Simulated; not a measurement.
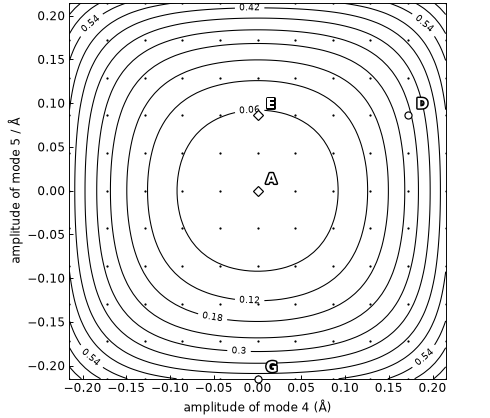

MgO (Fm-3m, No. 225; 2 atoms in the cell). The energy is mapped over two normal modes frozen in (zone-centre modes of the 2-atom cell of this scan). First axis: amplitude of mode 4 (365 cm⁻¹), largest displacement. Second axis: amplitude of mode 5 (365 cm⁻¹), largest displacement. Nothing is relaxed (the cell and all other modes fixed). The grid has 11 × 11 points; 21 points were computed and 100 follow by symmetry. Points are written as (first, second). All energies are given in eV per cell relative to the lowest grid point. Method: DFT PBE, scalar-relativistic, plane waves, PAW. Settings: cutoff 520 eV, k-mesh 10×10×10, gaussian smearing 0.05 eV, no spin polarisation.

The picture shows contour lines labelled in eV, dots at the grid points, lettered points. Between grid points the surface is interpolated.

Q: Is G the lowest point of the computed grid?

A: No. G lies 0.454 eV above the lowest grid point, which is at (0.000 Å, 0.000 Å).

Q: What kind of point is each of A, D, E: minimum, saddle, maximum or slope?

A: A: minimum; D: on a slope; E: on a slope. (In these two coordinates alone; a stationary point may lie a little off the grid point.)

PAW datasets: the set soft_1.

Cost: the run behind this (2 atoms in its input) needed 43 s (wall time) on one thread of AMD EPYC 9R45 (Zen 5). The command was `dft run input.yaml --threads 1 --pin off --max-ram 2048MiB --backend cpu --events-out ev --progress --plain --runs-dir out`. The host was shared, and the program was a development build.
